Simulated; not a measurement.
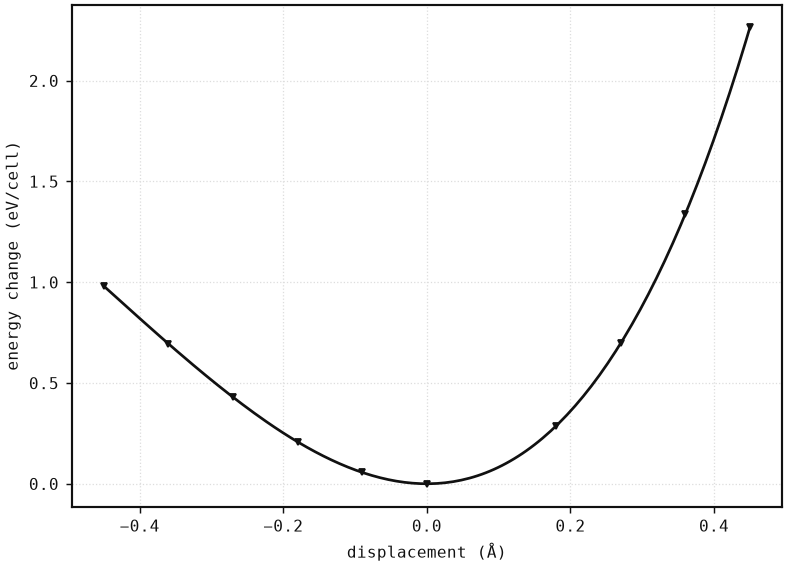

Plotted: energy change against displacement.

Computed with an electronic-structure code: one atom of a crystal moved along a line, all else fixed, by plane-wave density functional theory with PAW datasets, free energies less that of the undisturbed cell, pressure positive in compression; scalar-relativistic. Level: r2SCAN, no spin polarisation.

Question: For which of these solids was it computed?
A. C, P6_3/mmc (No. 194), 9.2 Å³/atom, direction [1.0, 0.0, 0.0], moved atom 1
B. ZrO₂, Fm-3m (No. 225), 11.0 Å³/atom, direction [-0.70711, 0.70711, 0.0], moved atom 1
C. Al₂Cu, Fm-3m (No. 225), 15.7 Å³/atom, direction [0.0, 0.0, 1.0], moved atom 9
D. Si, P6_3/mmc (No. 194), 20.2 Å³/atom, direction [0.0, 0.0, 1.0], moved atom 1

Answer: D, Si: energy change from 0.00 eV/cell to 2.26 eV/cell. The others give: C, energy change from 0.00 eV/cell to 1.11 eV/cell; ZrO₂, energy change from 0.0000 eV/cell to 0.3163 eV/cell; Al₂Cu, energy change from 0.00 eV/cell to 1.55 eV/cell.

For Si, limits of the calculation: gap closes along the scan on a mesh chosen for the insulator.

Run times: 23 of the runs behind this (r2SCAN single point; inputs of 4 to 12 atoms) took 15 s to 3.1 min of wall time each (median 38 s), on 1 to 2 threads of various Arm Neoverse and Intel Xeon processors. The hosts were shared, so the times are rough. The program was a development build.
